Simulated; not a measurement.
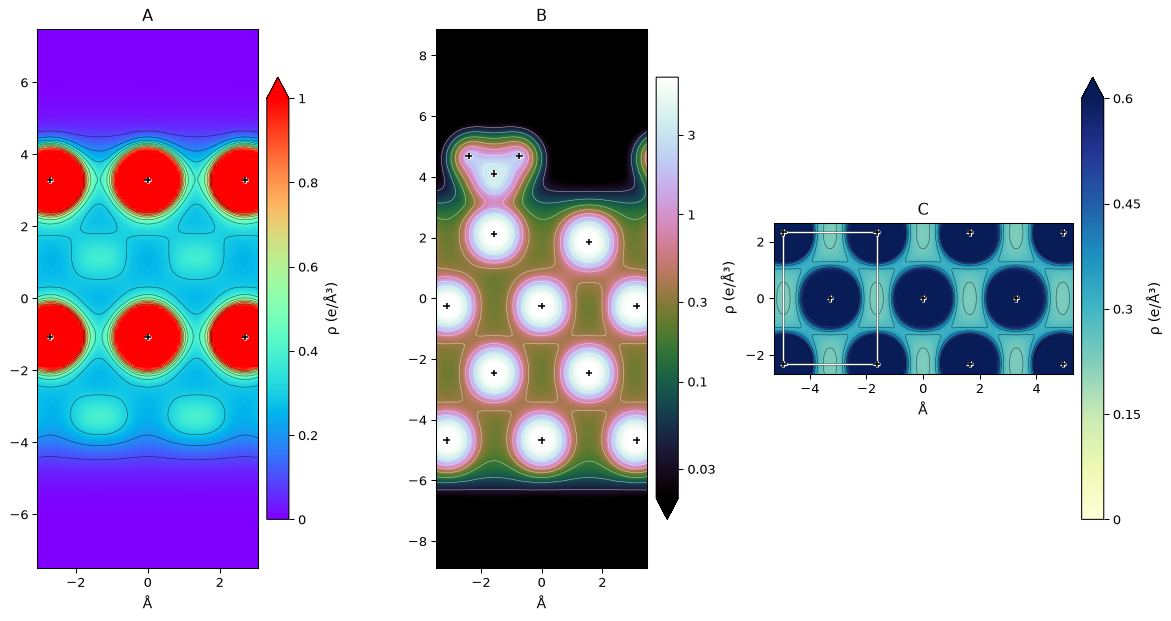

The valence charge density (pseudo) of 3 systems, each on a plane through atoms (crosses mark nuclei in the plane).

Computed with DFT PBE+D3(BJ), scalar-relativistic, plane waves, PAW.

System 1: Mo16H2N (slab), the (11̄0) plane of the calculation cell, a cut from vacuum to vacuum. Relaxed with some atoms or directions held in place (force components of up to 0.6 eV/Å remain); computed without spin polarisation.

System 2: Mo (slab), the (100) plane of the calculation cell, a cut from vacuum to vacuum. Relaxed with some atoms or directions held in place (force components of up to 0.5 eV/Å remain); computed without spin polarisation.

System 3: Ta, the (011) plane of the conventional cell. Space group Im-3m; computed without spin polarisation.

Question: Match each panel to its system.

Answer: Panel A is system 2, Mo: the plane holds Mo. Mo–Mo (2.71 Å): ρ at the midpoint is about 0.38 e/Å³. Panel B is system 1, Mo16H2N: the plane holds Mo, N and H. N–H (1.02 Å): ρ is about 2.9 e/Å³ halfway. Panel C is system 3, Ta: the plane holds Ta. Ta–Ta (2.84 Å): ρ at the midpoint is about 0.31 e/Å³.

Wall times: PBE+D3(BJ) cell relaxation, 3.4 s on 4 threads; PBE+D3(BJ) relaxation (2 runs, 16 to 19 atoms), 3.5 to 5.4 min each on 2 to 4 threads. They ran on various AMD EPYC, Arm Neoverse and Intel Xeon processors. This isn't a like-for-like benchmark. The hosts were shared, so the times are rough. The program was a development build.
